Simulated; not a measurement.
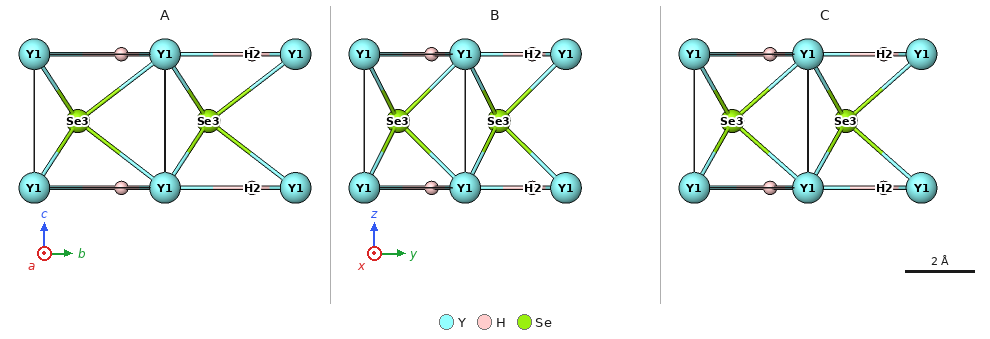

Energy scan for crystalline YHSe (P-6m2), in which the cell is strained along x and oppositely along y, with the atoms kept at their fractional coordinates. x, y and z are the Cartesian axes of the input. A ball-and-stick model of the cell of the calculation, repeated 1 × 2 × 1 with one cell outlined, seen along the a axis.

Method: DFT LDA, scalar-relativistic, plane waves, PAW. (plane-wave cutoff 420 eV; k-point mesh 9 × 9 × 8; occupations gaussian; smearing width 0.05 eV; no spin polarisation). Energies (free energies at the smearing named) are counted from the cell as listed in its source, which wasn't relaxed.

> Rank the frames from lowest to highest energy.

Lowest first: C (the strain 0.00, 0.0 meV/atom), B (the strain 0.1125, 161.4 meV/atom), A (the strain −0.15, 282.5 meV/atom). Over the whole scan: the lowest computed point lies at the strain 0.00 (0.0 meV/atom). At the ends of the scan the energy is 282.5 meV/atom (−0.15) and 161.4 meV/atom (0.1125). The unrelaxed reference is under a pressure of −5.6 GPa. The distortion takes the space group from P-6m2 to Amm2. At the strain −0.15 the cell of the drawing goes a 3.841 → 3.265 Å, b 3.841 → 4.159 Å, γ 120.0° → 113.1°.

Timing: 5 of the runs behind this (LDA single point; inputs of 3 atoms) needed 5.9 to 12 s of wall time each (median 11 s), on one thread (processor not recorded). The program was a development build.
